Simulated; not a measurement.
A periodic structure is given below.

```
Fe Si
1.0
     4.05200    0.00000    0.00000
    -2.02600    3.50913    0.00000
     0.00000    0.00000    5.08500
Fe Si
4 2
Direct
  0.00000 0.00000 0.00000
  0.00000 0.00000 0.50000
  0.33333 0.66667 0.78000
  0.66667 0.33333 0.22000
  0.33333 0.66667 0.28000
  0.66667 0.33333 0.72000
```

**Summarise the structure in words.**

The formula is Fe₂Si. The symmetry is that of P-3m1 (No. 164), on a primitive hexagonal lattice. Atoms per cell: 6 (4 Fe, 2 Si). About every Si there are eleven Fe at 2.36 to 2.74 Å. Fe takes three kinds of site: 1a with eight Fe and six Si (2.54 to 2.59 Å to Fe, 2.74 Å to Si); 1b with eight Fe and six Si (2.54 to 2.74 Å to Fe, 2.59 Å to Si); 2d with six Fe and five Si (2.59 to 2.74 Å to Fe, 2.36 to 2.54 Å to Si). The bonds build a three-dimensional framework.

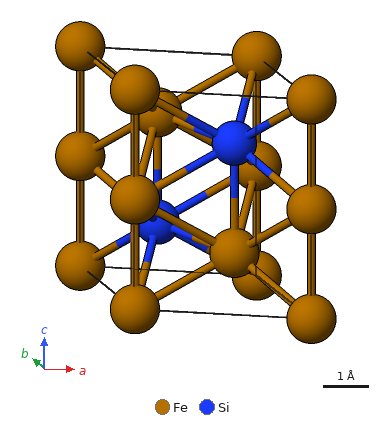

Crystal structure, ball-and-stick style, seen slightly off an axis. The frame is the conventional unit cell; atoms at its boundary are shown with their periodic copies. Colours: iron orange, silicon blue.

The model was built from a structure as deposited in the Crystallography Open Database. Earlier steps of the study may have refined or changed the cell and positions. It was run through an electronic-structure code as a DFT input.

At this level of theory the cell isn't at rest (stretched, at -12 GPa), so its distances can differ from those at equilibrium, the more so the softer the solid.

Cost: a run of the PBE single point behind this (6 atoms in its input) took 98 s of wall time on one thread of Arm Neoverse V2, with a peak memory of 0.89 GiB. The command was `dft run input.yaml --threads 1 --pin off --max-ram 2560MiB --backend cpu --events-out ev --progress --plain --runs-dir out`. The host was shared, so the time is rough. The program was a development build.
